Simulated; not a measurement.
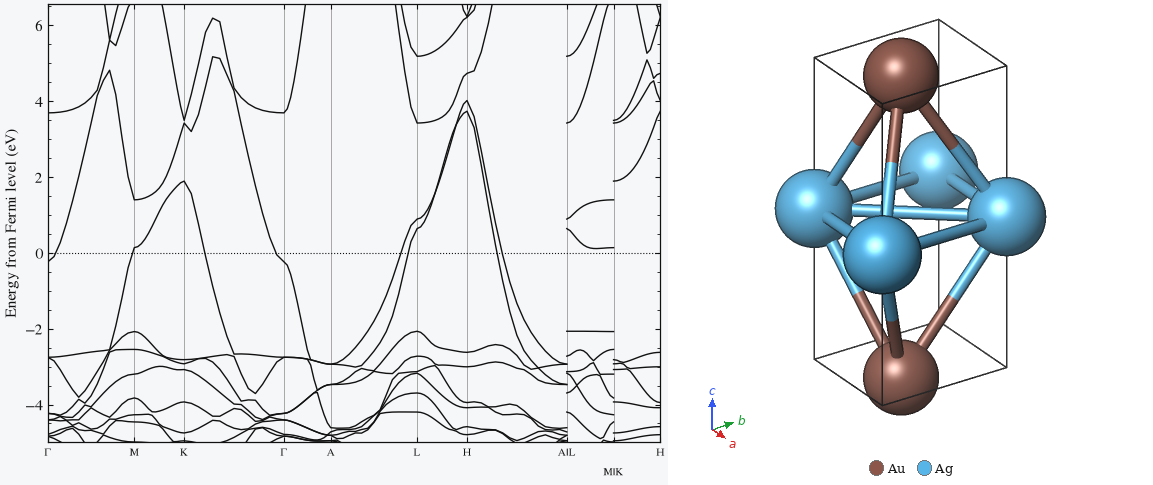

Band structure of AuAg, space group P-6m2, 2 atoms in the cell (a = 2.935 Å, c = 4.697 Å (hexagonal axes)), beside the structure. Computed with an electronic-structure code: r2SCAN, built-in PAW, no spin polarisation, no spin-orbit coupling, 10×10×6 k mesh, 500 eV cutoff, Fermi-Dirac smearing of 0.05 eV. Energies are counted from the Fermi level.

A metal: 2 bands cross the Fermi level along this path. At L the nearest levels lie 2.07 eV below and 0.64 eV above the Fermi level.

Spin-orbit coupling is left out, which matters for Au. The PAW data sets were made with another functional. The cell comes from a database of computed structures, and whether it is the stable form of this composition wasn't checked.

Time and hardware: the r2SCAN band structure behind this (2 atoms in its input) took 12 s of wall time on 2 threads of Arm Neoverse V1, with a peak memory of 0.45 GiB. The host was shared, and the program was a development build.
